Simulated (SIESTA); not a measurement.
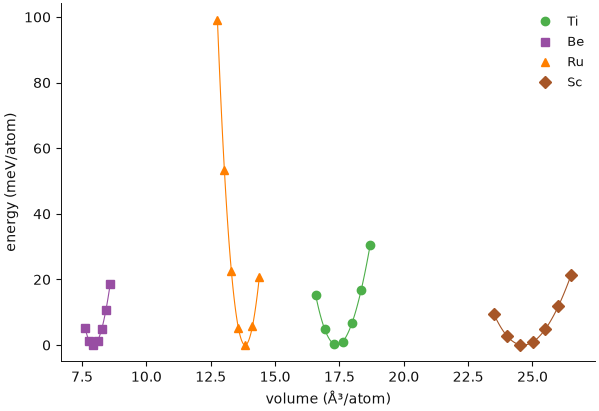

Plotted: energy against volume, with one curve for each element, for Be, Ru, Sc and Ti (all in space group P6_3/mmc (No. 194)).

Calculation (SIESTA 5.4.2): DFT in numerical atomic orbitals with pseudopotentials, no spin polarisation; energies at scaled volumes of the given cell, shape and fractions fixed, counted from the fit's minimum, third-order Birch-Murnaghan fit. Level: PBE.

occupations Fermi–Dirac; smearing width 0.05 eV.

Settings that differ: Ti: k mesh 10×10×6, potentials PseudoDojo-0.4-standard, converted-to-PSML; Be: k mesh 13×13×8, potentials PseudoDojo-0.4-standard,-converted-to PSML,-two-zetas-on-semicore-shells; Ru: k mesh 11×11×6, potentials PseudoDojo-0.4-standard,-converted-to PSML,-two-zetas-on-semicore-shells; Sc: k mesh 9×9×5, potentials PseudoDojo-0.4-standard,-converted-to PSML,-two-zetas-on-semicore-shells.

> Order the curves by fitted equilibrium volume, smallest first.

Be 7.938, Ru 13.836, Ti 17.401, Sc 24.634 Å³/atom.

> Order the curves by fitted bulk modulus, smallest first.

Sc 54.2, Ti 115.0, Be 123.7, Ru 324.7 GPa.

Note: basis without polarisation orbitals (Ru); mulliken charges mean little with such far-reaching orbitals (Ti, Be, Sc); short basis over semicore shells (Be); the atomic fractions, and in a volume scan the shape, are frozen while scaling, which makes layered, chain and framework solids too stiff.
